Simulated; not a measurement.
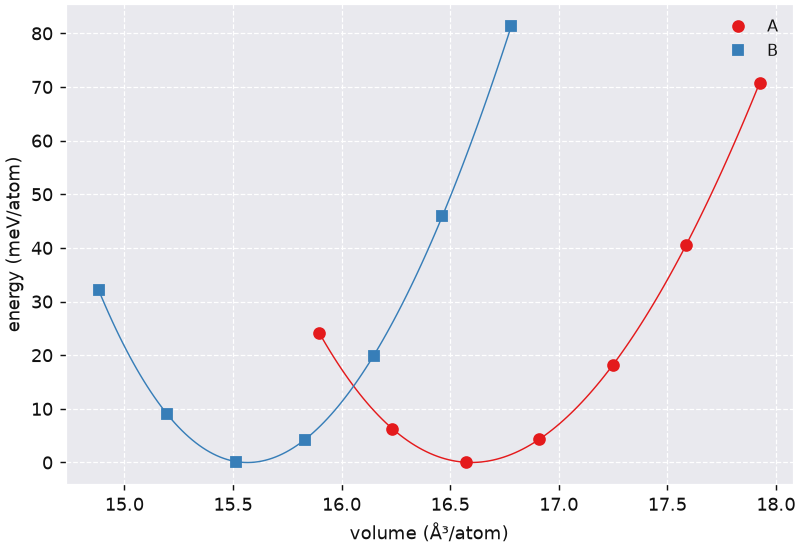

The figure compares two calculations of the energy against volume, each curve from its own zero. The first is for MoW, space group Cmmm (No. 65).

The cell holds 2 atoms.

Method: plane-wave DFT, no spin polarisation; energies at scaled volumes of the given cell, shape and fractions fixed, counted from the fit's minimum, third-order Birch-Murnaghan fit. Level: HSE06.

- k mesh: 6×6×4
- occupations: Fermi–Dirac
- smearing width: 0.05 eV
- potentials: built-in PAW
- wave cutoff: 420 eV
- density cutoff: 1680 eV

In the second, Mo is replaced by Nb on all its sites, which gives NbW in the same structure. The second calculation uses k mesh 6×6×4.

Which of A and B is the second calculation, and what did the change do?

A. The equilibrium volume rises from 15.57 to 16.60 Å³/atom (+6.6 %) and the bulk modulus falls from 315 to 243 GPa (−23 %).

For both, limits of the calculation: coarse k mesh; shape and atomic fractions are frozen while scaling, which makes layered, chain and framework solids too stiff.

V0 and the bulk modulus come from third-order Birch–Murnaghan fits.

Of two timed runs behind this (HSE06 equation of state; inputs of 2 atoms), the shorter needed 2.1 min of wall time and the longer 2.7 min, on 2 threads of AMD EPYC 7R13 (Zen 3). The hosts were shared, so the times are rough. The program was a development build.
